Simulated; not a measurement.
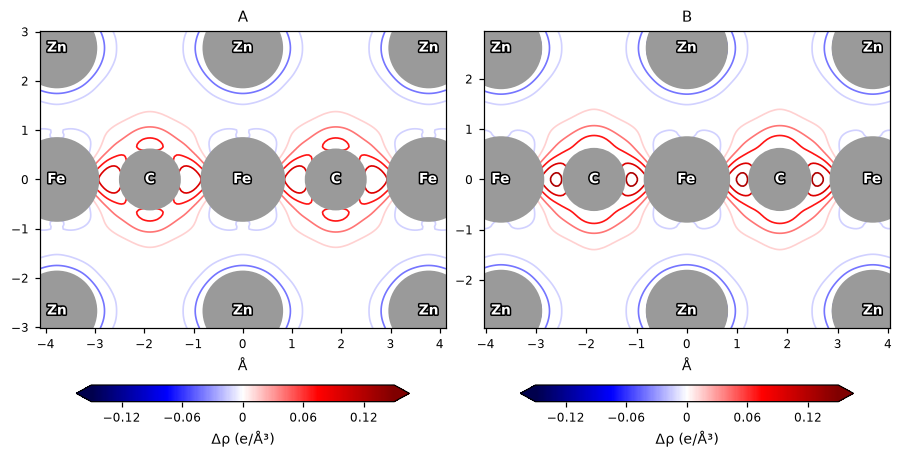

ZnFe3C: deformation density on the (110) plane of the conventional cell at two volumes, with the same fractional coordinates and one colour scale. Grey discs cover the cores. Panel B has 94 % of the volume of panel A.

Space group Pm-3m; spin-polarised. The cell comes from a database of computed structures, not from a measurement.

These are results of an electronic-structure code, DFT PBE, scalar-relativistic, plane waves, PAW, not measurements.

Question: What changes between the database cell and the scaled one?

Answer: From A to B, Fe–Zn goes from 2.67 to 2.61 Å, and Δρ at its midpoint stays at about zero.
- The pressure is −1 GPa in A and 14 GPa in B.
- The rearranged charge is 0.13 e an atom in A and 0.13 e in B.
- The net moment is 4.08 μB a cell in A and 4.01 μB in B.

Time and hardware: of two timed runs behind this (inputs of 5 atoms), the shorter needed 74 s of wall time and the longer 83 s, on 2 threads of Arm Neoverse N1. The hosts were shared, so the times are rough. The program was a development build.
